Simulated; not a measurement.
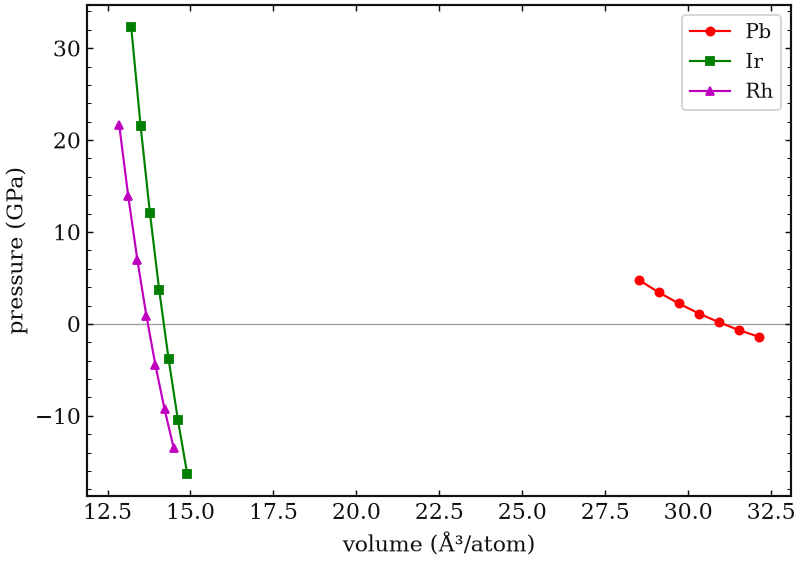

The plot gives the computed pressure against volume, with one curve for each element, for Ir, Pb and Rh (all in space group Fm-3m (No. 225)).

Method: all-electron LAPW DFT, no spin polarisation; energies at scaled volumes of the given cell, shape and fractions fixed, counted from the fit's minimum, third-order Birch-Murnaghan fit. Level: r2SCAN.

- occupations: Fermi–Dirac
- smearing width: 0.05 eV
- potentials: all electron LAPW, scalar relativistic

Settings that differ: Pb: k mesh 9×9×9; Ir: k mesh 12×12×12; Rh: k mesh 12×12×12.

Question: Order the curves by fitted equilibrium volume, smallest first.

Answer: Rh 13.715, Ir 14.192, Pb 31.045 Å³/atom.

Question: Order the curves by fitted bulk modulus, smallest first.

Answer: Pb 45.2, Rh 281.9, Ir 378.2 GPa.

Note: spin-orbit coupling left out, heavy elements (Pb).

The computed values:

Pb:
```
volume (Å³/atom)  pressure (GPa)
           28.50            4.80
           29.11            3.44
           29.72            2.22
           30.32            1.13
           30.93            0.17
           31.54           -0.68
           32.14           -1.42
```

Ir:
```
volume (Å³/atom)  pressure (GPa)
           13.22           32.26
           13.50           21.58
           13.78           12.09
           14.06            3.66
           14.34           -3.81
           14.62          -10.44
           14.90          -16.32
```

Rh:
```
volume (Å³/atom)  pressure (GPa)
           12.85           21.69
           13.12           13.90
           13.40            7.00
           13.67            0.89
           13.94           -4.50
           14.22           -9.27
           14.49          -13.46
```

Cost: 3 timed runs behind this (r2SCAN equation of state) took 46 s to 2.1 min of wall time each, on one thread of Arm Neoverse N1 or Intel Xeon Platinum 8259CL (Skylake/Cascade Lake). The hosts were shared, and the program was a development build.
